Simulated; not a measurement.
# LaNi2B2C: a changed input and its effect

System: LaNi2B2C (6 atoms in the cell).
Method of run 1: Kohn-Sham DFT of a periodic cell, PBE, built-in PAW, spin-polarised.

The structure derives from a Materials Project entry. Text and figures count atoms from 1; the logs count them from 0 in places.

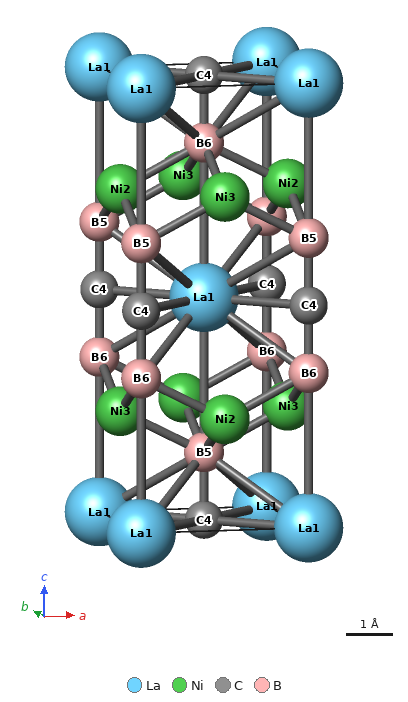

The structure (ball-and-stick view of the cell 2 times as large as that of the calculation, set on its symmetry axes, seen slightly off an axis; atoms are numbered from 1 in the order of the input).

**Input, run 1**
```yaml
crystal:
  lattice:
    - [-1.889204, 1.889204, 4.909195]
    - [1.889204, -1.889204, 4.909195]
    - [1.889204, 1.889204, -4.909195]
  atoms:
    - { symbol: La, position: [0.0, 0.0, 0.0] }
    - { symbol: Ni, position: [0.25, 0.75, 0.5], spin: 1.0 }
    - { symbol: Ni, position: [0.75, 0.25, 0.5], spin: 1.0 }
    - { symbol: C, position: [0.5, 0.5, 0.0] }
    - { symbol: B, position: [0.651872, 0.651872, 0.0] }
    - { symbol: B, position: [0.348128, 0.348128, 0.0] }
hamiltonian:
  xc: pbe
  pseudopotentials: { kind: paw }
magnetization:
  spin_polarized: true
kpoints:
  mp_grid: { grid: [10, 10, 10] }
scf:
  occupations: { method: fermi_dirac, width: 0.05 }
output:
  forces: true
  stress: true
  eigenvalues: true
```

Command:
```bash
dft run input.yaml --threads 2 --pin off --max-ram 5120MiB --backend cpu --events-out ev --progress --plain --runs-dir out
```

Hardware: 2 threads of INTEL XEON PLATINUM @ 2.30GHz (Emerald Rapids), 24 GiB of memory available, shared host.

**Output, shortened to warnings, some set-up lines, iterations and results (run 1)**
```
WARN: the starting moments were not kept: the SCF closed with an absolute magnetisation of 6.3e-6 μB, where they sum to 2 μB in size (2 sites). That is at most 0.1 of that sum. Measured as dr2_m measures the in/out step, that magnetisation stands 3.5e-11 eV from none, at or under the dr2_threshold of 1.0e-7 eV: it is no larger than a step whose dr2_m would equal this threshold. The system may …
Basis set: ecut = 420 eV, 1357 PW (Γ), FFT grids on a1+a3, a2+a3, a3, exchange–correlation on 54×54×80 points (8 copies of the dense FFT grid, shifted against one another)
Symmetry: 16 space group operations
k-points: 102 of 1000
Initial density: superposition of atomic densities (chi_scale 0.1, normalization cell, long waves kept (reshape's long-wave potential 0.00 eV rms))
[...]
SCF iter   1: F=—  HF=-18498.847195 eV  |F-HF|=—  |Δ(HF+E_count)|=         —  Δρ=1.46e-1 (↑1.46e-1 ↓5.47e-2)  dr2=2.60e1  dr2_m=1.79e0  M=0.409 μB ∫|m|=0.766 μB  β_m=0.30  …
SCF iter   2: F=—  HF=-18492.021153 eV  |F-HF|=—  |Δ(HF+E_count)|=    6.83e0  Δρ=6.87e-2 (↑2.79e-2 ↓6.87e-2)  dr2=2.40e0  dr2_m=9.55e-1  M=0.453 μB ∫|m|=0.649 μB  β_m=0.30  …
SCF iter   3: F=—  HF=-18492.995854 eV  |F-HF|=—  |Δ(HF+E_count)|=   9.75e-1  Δρ=4.04e-2 (↑2.81e-2 ↓4.04e-2)  dr2=9.24e-1  dr2_m=5.75e-1  M=0.414 μB ∫|m|=0.605 μB  β_m=0.55  …
SCF iter   4: F=—  HF=-18494.564544 eV  |F-HF|=—  |Δ(HF+E_count)|=    1.57e0  Δρ=4.14e-2 (↑7.16e-3 ↓4.14e-2)  dr2=1.27e0  dr2_m=2.13e-1  M=0.120 μB ∫|m|=0.240 μB  β_m=0.34  …
SCF iter   5: F=—  HF=-18494.966926 eV  |F-HF|=—  |Δ(HF+E_count)|=   4.02e-1  Δρ=9.21e-3 (↑9.21e-3 ↓4.63e-3)  dr2=3.56e-2  dr2_m=2.34e-2  M=0.030 μB ∫|m|=0.094 μB  β_m=0.62  …
SCF iter   6: F=—  HF=-18494.955402 eV  |F-HF|=—  |Δ(HF+E_count)|=   1.15e-2  Δρ=2.78e-3 (↑2.78e-3 ↓2.32e-3)  dr2=1.05e-2  dr2_m=3.15e-3  M=0.008 μB ∫|m|=0.036 μB  β_m=0.81  …
SCF iter   7: F=—  HF=-18494.953526 eV  |F-HF|=—  |Δ(HF+E_count)|=   1.88e-3  Δρ=7.64e-4 (↑7.64e-4 ↓3.57e-4)  dr2=3.74e-4  dr2_m=1.43e-4  M=0.003 μB ∫|m|=0.008 μB  β_m=0.86  …
SCF iter   8: F=—  HF=-18494.953516 eV  |F-HF|=—  |Δ(HF+E_count)|=   1.01e-5  Δρ=3.43e-4 (↑2.27e-4 ↓3.43e-4)  dr2=1.90e-4  dr2_m=2.97e-6  M=0.001 μB ∫|m|=0.001 μB  β_m=0.93  …
SCF iter   9: F=—  HF=-18494.953492 eV  |F-HF|=—  |Δ(HF+E_count)|=   2.41e-5  Δρ=3.71e-5 (↑2.90e-5 ↓3.71e-5)  dr2=2.65e-6  dr2_m=3.77e-8  M=-0.000 μB ∫|m|=0.000 μB  β_m=0.96  …
SCF iter  10: F=—  HF=-18494.953495 eV  |F-HF|=—  |Δ(HF+E_count)|=   3.30e-6  Δρ=1.90e-5 (↑8.30e-6 ↓1.90e-5)  dr2=4.37e-7  dr2_m=3.25e-8  M=-0.000 μB ∫|m|=0.000 μB  β_m=0.98  …
SCF iter  11: F=—  HF=-18494.953495 eV  |F-HF|=—  |Δ(HF+E_count)|=   3.11e-8  Δρ=6.48e-6 (↑6.48e-6 ↓2.58e-6)  dr2=5.88e-8  dr2_m=3.38e-9  M=-0.000 μB ∫|m|=0.000 μB  β_m=0.99  …
SCF iter  12: F=—  HF=-18494.953495 eV  |F-HF|=—  |Δ(HF+E_count)|=   8.97e-9  Δρ=4.71e-6 (↑4.71e-6 ↓3.62e-6)  dr2=4.55e-8  dr2_m=1.99e-10  M=-0.000 μB ∫|m|=0.000 μB  β_m=1.00 …
SCF iter  13: F=-18494.953495 eV  HF=-18494.953495 eV  |F-HF|=4.10e-9  |Δ(HF+E_count)|=  7.06e-10  Δρ=1.44e-6 (↑1.44e-6 ↓1.14e-6)  dr2=4.46e-9  dr2_m=1.47e-11  M=-0.000 μB …
SCF 1 converged in 13 iterations: F = -18494.953495 eV  dr2 = 4.46e-9
WARN: the starting moments were not kept: the SCF closed with an absolute magnetisation of 6.3e-6 μB, where they sum to 2 μB in size (2 sites). That is at most 0.1 of that sum. Measured as dr2_m measures the in/out step, that magnetisation stands 3.5e-11 eV from none, at or under the dr2_threshold …
SCF converged after 13 iterations
Magnetization: -0.0000 μB (28.5000 up, 28.5000 down)
Absolute magnetization: 0.0000 μB (∫|ρ↑−ρ↓|, with the PAW one-centre terms)
Spin contamination: 0.0000 ħ² per cell (⟨S²⟩ above its minimum at these occupations)
Per-site moments (μB) at R_I (Å): [(7.769850080450321e-8, 1.102091891541919), (-2.2903906514285705e-6, 0.8747864604093035), (-2.2903906512170914e-6, 0.8747864604093035), (2.80705063281766e-7, 0.6150946420080001), (-6.007129577121255e-8, 0.6150946420080001), (-6.007129572634982e-8, …
Free energy (F): -18494.953495 eV
Harris-Foulkes:  -18494.953495 eV  (|F-HF|=4.10e-9)
Internal energy: -18494.935642 eV  (E = F + TS)
E sigma→0 (E₀):  -18494.944568 eV
Entropy (-TS):   -0.017853 eV (-2.976 meV/atom)
Fermi energy:    14.573005 eV
--- Per-component energies (eV) ---
  E_band       = -629.811693
  E_kinetic    = 948.436246
  E_local      = -9726.685379  (includes V_loc(G=0)·N_el)
  E_nonlocal   = 1418.076101
[...]
```

The input of run 2 differs as follows (lines with − go, lines with + come):
```diff
-    - { symbol: La, position: [0.0, 0.0, 0.0] }
-    - { symbol: Ni, position: [0.25, 0.75, 0.5], spin: 1.0 }
-    - { symbol: Ni, position: [0.75, 0.25, 0.5], spin: 1.0 }
-    - { symbol: C, position: [0.5, 0.5, 0.0] }
-    - { symbol: B, position: [0.651872, 0.651872, 0.0] }
-    - { symbol: B, position: [0.348128, 0.348128, 0.0] }
+    - { symbol: La, position: [0.006129, 0.01796, 0.021628] }
+    - { symbol: Ni, position: [0.267781, 0.746638, 0.511913], spin: 1.0 }
+    - { symbol: Ni, position: [0.740488, 0.25116, 0.49594], spin: 1.0 }
+    - { symbol: C, position: [0.511663, 0.497268, 0.018696] }
+    - { symbol: B, position: [0.6553, 0.669072, 0.011085] }
+    - { symbol: B, position: [0.33802, 0.343062, -0.019369] }
```

How does run 2 compare with run 1?

With the same functional and potentials, run 2 lies 35.4 meV per atom higher. The pressure goes from 1.34 to 1.99 GPa. The largest force goes from 0.041 to 3.377 eV/Å. The SCF takes 15 iterations against 13. The irreducible k-points go from 102 to 504. On the same kind of shared host run 2 took about 8.8 times as long.

**Output, shortened to warnings, some set-up lines, iterations and results (run 2)**
```
WARN: the starting moments were not kept: the SCF closed with an absolute magnetisation of 6.7e-7 μB, where they sum to 2 μB in size (2 sites). That is at most 0.1 of that sum. Measured as dr2_m measures the in/out step, that magnetisation stands 1.2e-13 eV from none, at or under the dr2_threshold of 1.0e-7 eV: it is no larger than a step whose dr2_m would equal this threshold. The system may …
Basis set: ecut = 420 eV, 1357 PW (Γ), FFT grids on a1+a3, a2+a3, a3, exchange–correlation on 54×54×80 points (8 copies of the dense FFT grid, shifted against one another)
Symmetry: 1 space group operations
k-points: 504 of 1000 (time reversal used)
Initial density: superposition of atomic densities (chi_scale 0.1, normalization cell, long waves kept (reshape's long-wave potential 0.00 eV rms))
[...]
SCF iter   1: F=—  HF=-18498.644129 eV  |F-HF|=—  |Δ(HF+E_count)|=         —  Δρ=1.45e-1 (↑1.45e-1 ↓5.57e-2)  dr2=2.60e1  dr2_m=1.74e0  M=0.428 μB ∫|m|=0.781 μB  β_m=0.30  …
SCF iter   2: F=—  HF=-18491.763854 eV  |F-HF|=—  |Δ(HF+E_count)|=    6.88e0  Δρ=6.89e-2 (↑2.81e-2 ↓6.89e-2)  dr2=2.40e0  dr2_m=9.61e-1  M=0.459 μB ∫|m|=0.650 μB  β_m=0.30  …
SCF iter   3: F=—  HF=-18492.755648 eV  |F-HF|=—  |Δ(HF+E_count)|=   9.92e-1  Δρ=4.07e-2 (↑2.82e-2 ↓4.07e-2)  dr2=9.26e-1  dr2_m=5.80e-1  M=0.421 μB ∫|m|=0.604 μB  β_m=0.52  …
SCF iter   4: F=—  HF=-18494.301509 eV  |F-HF|=—  |Δ(HF+E_count)|=    1.55e0  Δρ=4.14e-2 (↑6.37e-3 ↓4.14e-2)  dr2=1.18e0  dr2_m=2.32e-1  M=0.122 μB ∫|m|=0.243 μB  β_m=0.60  …
SCF iter   5: F=—  HF=-18494.729722 eV  |F-HF|=—  |Δ(HF+E_count)|=   4.28e-1  Δρ=3.10e-3 (↑3.10e-3 ↓2.61e-3)  dr2=3.21e-2  dr2_m=4.18e-4  M=-0.009 μB ∫|m|=0.023 μB  β_m=0.70  …
[... 6 lines ...]
SCF iter  12: F=—  HF=-18494.741371 eV  |F-HF|=—  |Δ(HF+E_count)|=   4.10e-8  Δρ=2.56e-5 (↑1.76e-5 ↓2.56e-5)  dr2=9.12e-7  dr2_m=1.16e-8  M=0.000 μB ∫|m|=0.000 μB  β_m=0.73  …
SCF iter  13: F=—  HF=-18494.741371 eV  |F-HF|=—  |Δ(HF+E_count)|=   1.09e-7  Δρ=4.20e-6 (↑2.05e-6 ↓4.20e-6)  dr2=2.01e-8  dr2_m=1.28e-9  M=0.000 μB ∫|m|=0.000 μB  β_m=0.73  …
SCF iter  14: F=—  HF=-18494.741371 eV  |F-HF|=—  |Δ(HF+E_count)|=   3.69e-9  Δρ=2.79e-6 (↑2.13e-6 ↓2.79e-6)  dr2=1.46e-8  dr2_m=8.04e-11  M=0.000 μB ∫|m|=0.000 μB  β_m=0.82  …
SCF iter  15: F=-18494.741371 eV  HF=-18494.741371 eV  |F-HF|=2.00e-9  |Δ(HF+E_count)|=  9.35e-10  Δρ=8.80e-7 (↑8.77e-7 ↓8.80e-7)  dr2=2.15e-9  dr2_m=2.41e-13  M=-0.000 μB …
SCF 1 converged in 15 iterations: F = -18494.741371 eV  dr2 = 2.15e-9
WARN: the starting moments were not kept: the SCF closed with an absolute magnetisation of 6.7e-7 μB, where they sum to 2 μB in size (2 sites). That is at most 0.1 of that sum. Measured as dr2_m measures the in/out step, that magnetisation stands 1.2e-13 eV from none, at or under the dr2_threshold …
SCF converged after 15 iterations
Magnetization: -0.0000 μB (28.5000 up, 28.5000 down)
Absolute magnetization: 0.0000 μB (∫|ρ↑−ρ↓|, with the PAW one-centre terms)
Spin contamination: 0.0000 ħ² per cell (⟨S²⟩ above its minimum at these occupations)
Per-site moments (μB) at R_I (Å): [(2.3290555360667895e-9, 1.0734788373125592), (-1.538092397168287e-7, 0.8439167028200034), (-7.449068818991259e-8, 0.849645251101237), (-9.645083375852214e-8, 0.5887124955523312), (2.715812100014385e-8, 0.654983982042451), (1.9625205601894248e-8, …
Free energy (F): -18494.741371 eV
Harris-Foulkes:  -18494.741371 eV  (|F-HF|=2.00e-9)
Internal energy: -18494.724061 eV  (E = F + TS)
E sigma→0 (E₀):  -18494.732716 eV
Entropy (-TS):   -0.017311 eV (-2.885 meV/atom)
Fermi energy:    14.575246 eV
--- Per-component energies (eV) ---
  E_band       = -630.020187
  E_kinetic    = 948.514754
  E_local      = -9742.145881  (includes V_loc(G=0)·N_el)
  E_nonlocal   = 1418.076008
[...]
```

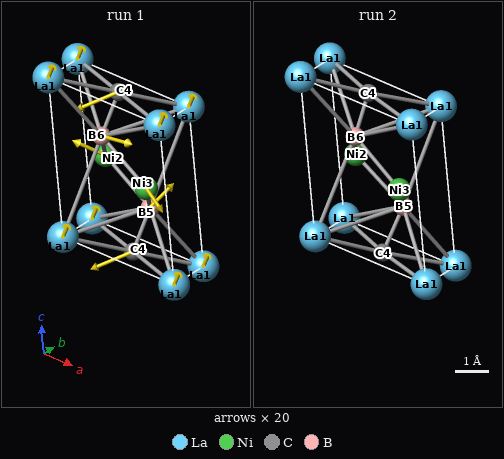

The two input geometries at one scale (ball-and-stick view of the reduced cell, seen slightly off an axis). The yellow arrows on the first give the shifts of the atoms relative to the cell, with their mean removed, magnified 20 times. C4 moves most: 0.073 Å. Largest moves by element: C 0.073 Å, B 0.072 Å, Ni 0.061 Å, La 0.050 Å. (The mean shift of all atoms is removed.) The cell stays as it was. Among the contacts that change: La1–B6 3.060 → 2.960 Å, C4–B5 1.491 → 1.588 Å, Ni2–B5 2.121 → 2.046 Å, La1–C4 2.672 → 2.742 Å.

**The two runs side by side**

| quantity | run 1 | run 2 |
| --- | --- | --- |
| outcome | converged | converged |
| free energy per atom (eV) | −3082.4922 | −3082.4569 |
| energy per atom, smearing taken to zero (eV) | −3082.4908 | −3082.4555 |
| gap on the mesh (eV) | 0.00 | 0.00 |
| net moment of the cell (μB) | 0.00 | 0.00 |
| absolute moment of the cell (μB) | 0.00 | 0.00 |
| pressure (GPa) | 1.34 | 1.99 |
| largest force (eV/Å) | 0.041 | 3.377 |
| SCF iterations | 13 | 15 |
| irreducible k-points | 102 | 504 |
| plane waves at Γ | 1357 | 1357 |
| wall time (shared host) | 12 s | 1.8 min |

For both runs: Warnings: starting moments were lost or changed.
